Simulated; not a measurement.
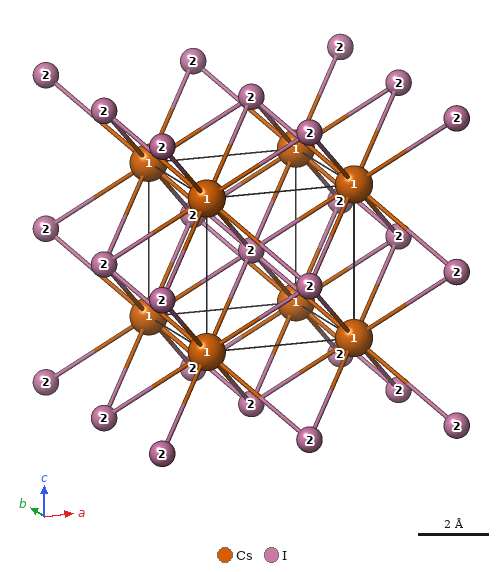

A crystal of CsI (set up in Pm-3m), before the relaxation. A ball-and-stick model of the cell of the calculation, seen slightly off an axis.

The run lets cell and atoms move.

The calculation used Kohn-Sham DFT of a periodic cell, PBE0, built-in PAW.

The input:
```yaml
crystal:
  lattice:
    - [4.5667, 0.0, 0.0]
    - [0.0, 4.5667, 0.0]
    - [0.0, 0.0, 4.5667]
  atoms:
    - { symbol: Cs, position: [0.0, 0.0, 0.0] }
    - { symbol: I, position: [0.5, 0.5, 0.5] }
hamiltonian:
  xc: pbe0
  pseudopotentials: { kind: paw }
kpoints:
  mp_grid: { grid: [3, 3, 3] }
scf:
  occupations: { method: fermi_dirac, width: 0.05 }
output:
  forces: true
  stress: true
  eigenvalues: true
relax:
  f_tol: 0.01
  max_steps: 40
  cell: { stress_tol: 0.05 }
```

Command:
```bash
dft run input.yaml --threads 2 --pin off --max-ram 5632MiB --backend cpu --events-out ev --progress --plain --runs-dir out
```

**Predict the outcome.**

No atom moves by more than 0.005 Å relative to the cell. Cell: a = b = c 4.567 → 4.636 Å (+1.5 %). Volume +4.6 %. Near-neighbour distances that change, for instance: Cs1–I2 3.955 → 4.015 Å. The space group stays Pm-3m (No. 221). Over 2 accepted moves (3 points after the start) the energy falls by 7.8 meV per cell of the calculation. All forces vanish by symmetry, so only the cell relaxes. Pressure: 0.57 GPa at the start and 0.03 GPa at the end. At 1 point the geometry stayed and the basis and grid were re-selected for the new cell (energy shift of 0.2 meV per cell of the calculation at most each time).

Step by step:

```json
{"step": "0", "E − E(0), meV/atom": "0.00", "pressure, GPa": "0.57", "volume, Å³/atom": "47.619", "note": ""}
{"step": "1", "E − E(0), meV/atom": "-2.18", "pressure, GPa": "0.36", "volume, Å³/atom": "48.387", "note": ""}
{"step": "2", "E − E(0), meV/atom": "-3.80", "pressure, GPa": "0.03", "volume, Å³/atom": "49.810", "note": ""}
{"step": "3", "E − E(0), meV/atom": "-3.92", "pressure, GPa": "0.03", "volume, Å³/atom": "49.810", "note": "same geometry, new basis"}
```

The end point in the same view:

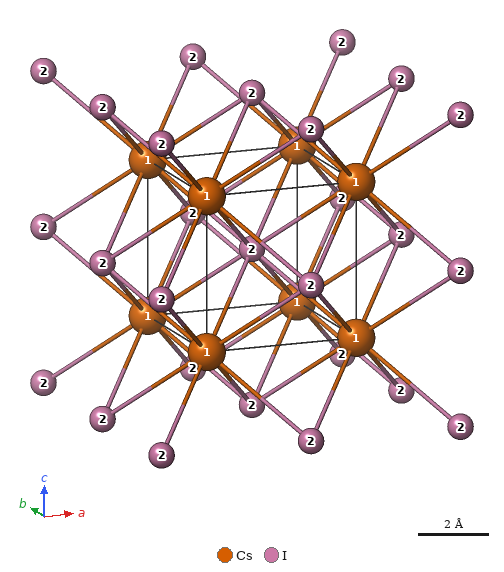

Run time: the PBE0 cell relaxation behind this (2 atoms in its input) needed 59 s (wall time) on 2 threads of Intel Xeon at 2.7 GHz, with a peak memory of 0.84 GiB. The host was shared, so the time is rough. The program was a development build.
